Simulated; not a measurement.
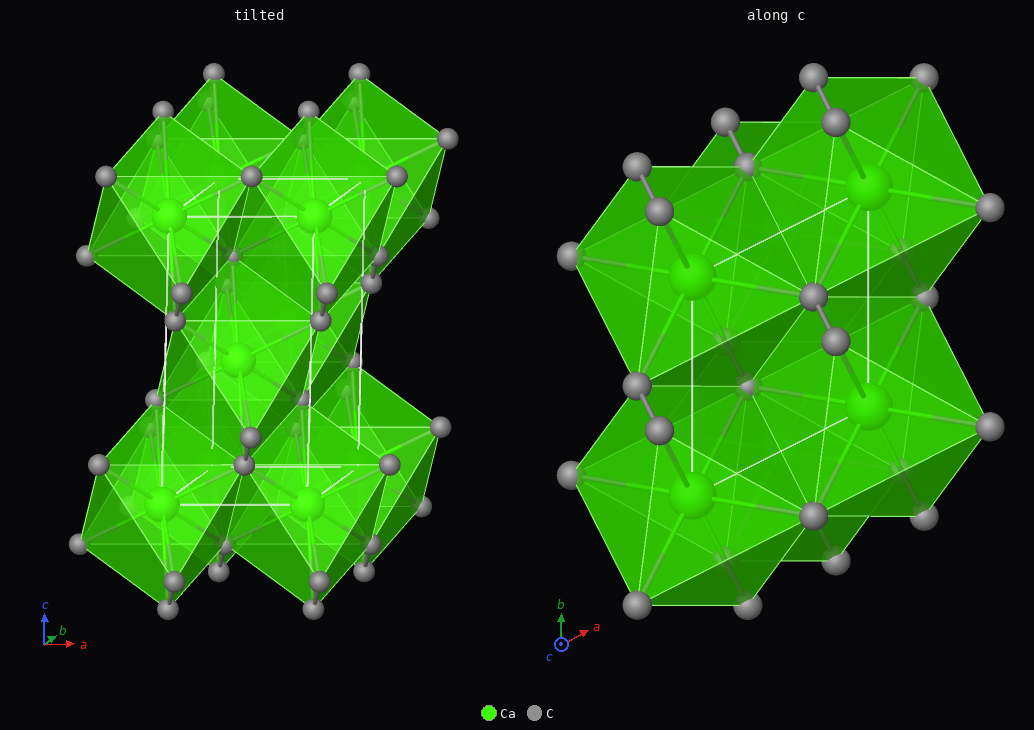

Crystal structure, polyhedral style, seen slightly off an axis and along the c axis. Atoms at the boundary of the unit cell (the box) are drawn once for each face, edge or corner they touch. Some atoms of the next cells are drawn as well.

CaC2, a = 3.633 Å, b = 4.042 Å, c = 7.219 Å, α = 85.43°, β = 90.08°, γ = 63.28°. Within 0.01 Å the space group is Immm (No. 71), body-centred orthorhombic. The cell started as a structure listed in the Materials Project. The cell was then strained or its atoms displaced on purpose. It went into a calculation with the program.

This one geometry was computed with an electronic-structure code (DFT, plane waves, PAW) at three levels of theory: HSE06, r2SCAN and PBE. It was relaxed with r2SCAN and then strained.

### Which level gives the highest pressure at this volume, and what does that say about its equilibrium volume?

Highest: PBE (3.9 GPa), which points to the largest equilibrium volume. Lowest, with the smallest volume: HSE06 (2.4 GPa) and r2SCAN (2.6 GPa). Levels within 0.5 GPa of each other can't be told apart.

### How does the band gap change with the level of theory?

PBE: a gap of 2.28 eV, indirect; r2SCAN: a gap of 2.65 eV, indirect; HSE06: a gap of 3.50 eV, direct.

### Collect the results in a table.

| level | cutoff (eV) | k-mesh of the run's cell | gap (eV) | pressure (GPa) |
| --- | --- | --- | --- | --- |
| HSE06 | 420 | 4×4×2 | 3.50 | 2.4 |
| r2SCAN | 500 | 8×8×4 | 2.65 | 2.6 |
| PBE | 420 | 8×8×4 | 2.28 | 3.9 |

Gaps are taken on the k-mesh, the band path or extra points of each run.

Wall time of the runs with 6 atoms in the input: PBE single point, 4.8 s; r2SCAN single point, 13 s; HSE06 single point, 37 s. They ran on 4 threads of Arm Neoverse V1. Launch command: `dft run input.yaml --threads 4 --pin off --max-ram 4608MiB --backend cpu --events-out ev --progress --plain --runs-dir out`. This isn't a like-for-like benchmark. The hosts were shared, and the program was a development build.
